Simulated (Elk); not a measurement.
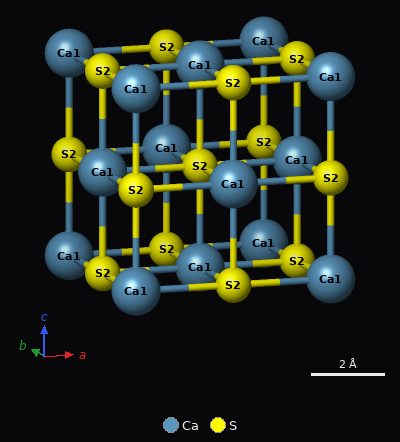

Fig. 1: The structure (ball-and-stick view of the cell 4 times as large as that of the calculation, set on its symmetry axes, seen slightly off an axis; atoms are numbered from 1 in the order of the input).

## Run report: CaS, single-point calculation

System: CaS (2 atoms in the cell).
Method: DFT, LDA (Perdew-Wang), all-electron APW+lo, Dirac cores, scalar-relativistic bands; ground state, no spin polarisation (Elk 11.2.3 (patched build)).

The structure derives from an entry of the Crystallography Open Database.

The input (elk.in)
```
tasks
  0

xctype
  3

rgkmax
  7.5

gmaxvr
  14.0

lmaxapw
  9

lmaxo
  7

lmaxi
  2

nrmtscf
  1.5

lradstp
  4

nempty
  5

epspot
  1e-06

epsengy
  0.0001

maxscl
  150

swidth
  0.001

sppath
  './'

avec
  0.00000000000 5.37249137231 5.37249137231
  5.37249137231 0.00000000000 5.37249137231
  5.37249137231 5.37249137231 0.00000000000

atoms
  2
  'Ca.in'
  1
  0.000000000000 0.000000000000 0.000000000000   0.000 0.000 0.000
  'S.in'
  1
  0.500000000000 0.500000000000 0.500000000000   0.000 0.000 0.000

ngridk
  8 8 8
```

Run on 1 thread of Arm Neoverse V1, 24 GiB of memory available, shared host.

Command:
```bash
OMP_NUM_THREADS=1 elk
```

Standard output
```
┌─────────────────────────────────┐
│ Elk code version 11.2.3 started │
└─────────────────────────────────┘

┌──────────────────┐
│ Current task : 0 │
└──────────────────┘

┌──────────────────┐
│ Elk code stopped │
└──────────────────┘
```

INFO.OUT (set-up, first and last loops)
```
┌─────────────────────────┐
│ Elk code version 11.2.3 │
└─────────────────────────┘

All units are atomic (Hartree, Bohr, etc.)

┌─────────────────────────────────────────────────┐
│ Ground-state run starting from atomic densities │
└─────────────────────────────────────────────────┘

Lattice vectors :
   0.000000000       5.372491372       5.372491372
   5.372491372       0.000000000       5.372491372
   5.372491372       5.372491372       0.000000000

Reciprocal lattice vectors :
 -0.5847552720      0.5847552720      0.5847552720
  0.5847552720     -0.5847552720      0.5847552720
  0.5847552720      0.5847552720     -0.5847552720

Unit cell volume      :    310.1395667
Brillouin zone volume :   0.7998018958

Muffin-tin inner radius fraction :   0.1000000000E-01

Nuclei treated as point charges

Species : 1 (Ca)
 parameters loaded from : Ca.in
 name : calcium
 nuclear charge    :   -20.00000000
 electronic charge :    20.00000000
 atomic mass :    73057.72475
 muffin-tin radius :    2.400000000
 number of radial points in muffin-tin :    749
 inner part over the whole radius :   0.9308638055E-02
 number on inner part of muffin-tin    :    529
 approximate nuclear radius :   0.6614485811E-04
 number of mesh points to nuclear radius :    255
 atomic positions (lattice), magnetic fields (Cartesian) :
  1 :   0.00000000  0.00000000  0.00000000    0.00000000  0.00000000  0.00000000

Species : 2 (S)
 parameters loaded from : S.in
 name : sulphur
 nuclear charge    :   -16.00000000
 electronic charge :    16.00000000
 atomic mass :    58450.91931
 muffin-tin radius :    2.200000000
 number of radial points in muffin-tin :    597
 inner part over the whole radius :   0.9686679826E-02
 number on inner part of muffin-tin    :    421
 approximate nuclear radius :   0.6195814986E-04
 number of mesh points to nuclear radius :    199
 atomic positions (lattice), magnetic fields (Cartesian) :
  1 :   0.50000000  0.50000000  0.50000000    0.00000000  0.00000000  0.00000000

Total number of atoms per unit cell :    2
Total muffin-tin volume :    102.5080739
 ratio of muffin-tin to unit cell volume :   0.3305223999

Spin treatment :
 spin-unpolarised

Number of Bravais lattice symmetries :   48
Number of crystal symmetries         :   48
Crystal has inversion symmetry
Real symmetric eigensolver will be used

k-point grid :      8     8     8
k-point offset :    0.000000000       0.000000000       0.000000000
k-point set is reduced with full crystal symmetry group
Total number of k-points :       29

Muffin-tin radius times maximum |G+k| :    7.500000000
 using average radius
Maximum |G+k| for APW functions       :    3.260869565
Maximum (1/2)|G+k|²                   :    5.316635161
Maximum |G| for potential and density :    14.00000000
Constant for pseudocharge density :    8
 order of it for each species :   15  15
 order of it for pair densities of each species (exact exchange by exxq0 0: 16) :   12  10
Radial integration step length :    4

G-vector grid sizes :     35    35    35
Number of G-vectors :    14331

Maximum angular momentum used for
 APW functions            :    9
 outer part of muffin-tin :    7
 inner part of muffin-tin :    2

Total nuclear charge    :   -36.00000000
Total core charge       :    20.00000000
Total valence charge    :    16.00000000
Total excess charge     :    0.000000000
Total electronic charge :    36.00000000

Effective Wigner radius, rₛ :    1.271711764

Number of empty states         :     10
Total number of valence states :     19
Total number of core states    :     20

Third-order local-orbitals added for an l without core states : T
Total number of local-orbitals :     33

Exchange-correlation functional :      3     0     0
 Perdew-Wang/Ceperley-Alder, Phys. Rev. B 45, 13244 (1992)
 gradient requirement :    0
 local density approximation (LDA)

Smearing type :    3
 Fermi-Dirac
Smearing width :   0.1000000000E-02
Effective electronic temperature (K) :    315.7750248

Mixing type :    3
 Broyden mixing, J. Phys. A: Math. Gen. 17, L317 (1984)

Kohn-Sham potential initialised from atomic data

┌──────────────────────────────┐
│ Self-consistent loop started │
└──────────────────────────────┘

┌─────────────────┐
│ Loop number : 1 │
└─────────────────┘

Energies :
 Fermi                       :     0.33182994136988E-01
 sum of occupied eigenvalues :     -621.05512504099
 electron kinetic            :      1083.3313931768
 core electron kinetic       :      1024.1023424063
 Coulomb                     :     -2101.5093053594
 Coulomb potential           :     -1622.1132332290
 nuclear-nuclear             :     -172.41063363432
 electron-nuclear            :     -2239.9226337144
 Hartree                     :      310.82396198935
 Madelung                    :     -1290.4526887449
 xc potential                :     -82.273284988843
 exchange                    :     -56.209026128765
 correlation                 :     -2.8562283044456
 electron entropic           :    -0.19661759863212E-11
 total energy                :     -1077.2431666158

Charges :
 core                        :    20.00000000
 valence                     :    16.00000000
 interstitial                :    3.099845309
 muffin-tins (core leakage)
  species : 1 (Ca)
   atom 1                    :    18.11570837     ( -0.7287925659E-06)
  species : 2 (S)
   atom 1                    :    14.78444632     (  0.7064754598E-04)
 total in muffin-tins        :    32.90015469
 total calculated charge     :    35.99975081
 total charge                :    36.00000000
 error                       :   0.2491876411E-03

[... loops left out ...]

┌──────────────────┐
│ Loop number : 14 │
└──────────────────┘

Energies :
 Fermi                       :     0.14815827580361
 sum of occupied eigenvalues :     -617.37952703277
 electron kinetic            :      1083.0087653373
 core electron kinetic       :      1024.1950792179
 Coulomb                     :     -2100.9674441542
 Coulomb potential           :     -1622.3877786454
 nuclear-nuclear             :     -172.41063363432
 electron-nuclear            :     -2238.5606488686
 Hartree                     :      310.00383834877
 Madelung                    :     -1289.7735548314
 xc potential                :     -78.000513724666
 exchange                    :     -56.135204577799
 correlation                 :     -2.8526064896499
 electron entropic           :    -0.19603723510344E-11
 total energy                :     -1076.9464898843

Charges :
 core                        :    20.00000000
 valence                     :    16.00000000
 interstitial                :    3.260748871
 muffin-tins (core leakage)
  species : 1 (Ca)
   atom 1                    :    18.17956805     ( -0.7288969055E-06)
  species : 2 (S)
   atom 1                    :    14.55968308     (  0.7052122757E-04)
 total in muffin-tins        :    32.73925113
 total calculated charge     :    35.99975591
 total charge                :    36.00000000
 error                       :   0.2440922416E-03

┌──────────────────────────────┐
│ Self-consistent loop stopped │
└──────────────────────────────┘

Wrote STATE.OUT
```

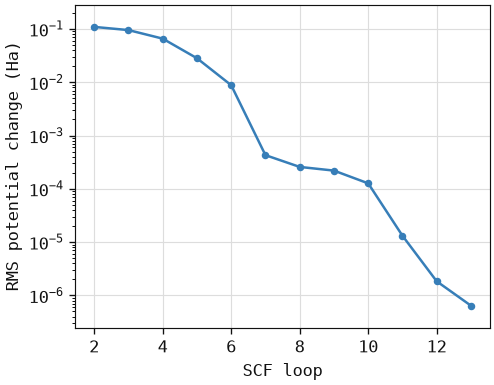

Fig. 2: Convergence of the self-consistent field: RMS potential change against the SCF loop. The residual falls at every step.

Summary

- outcome: converged
- space group (tolerance 0.01 Å): Fm-3m (225)
- total energy: −1076.946490 hartree
- Fermi energy: 0.148158 hartree
- gap on the k-point mesh: 2.14 eV
- wall time: 8.7 s
- peak memory: 0.07 GiB
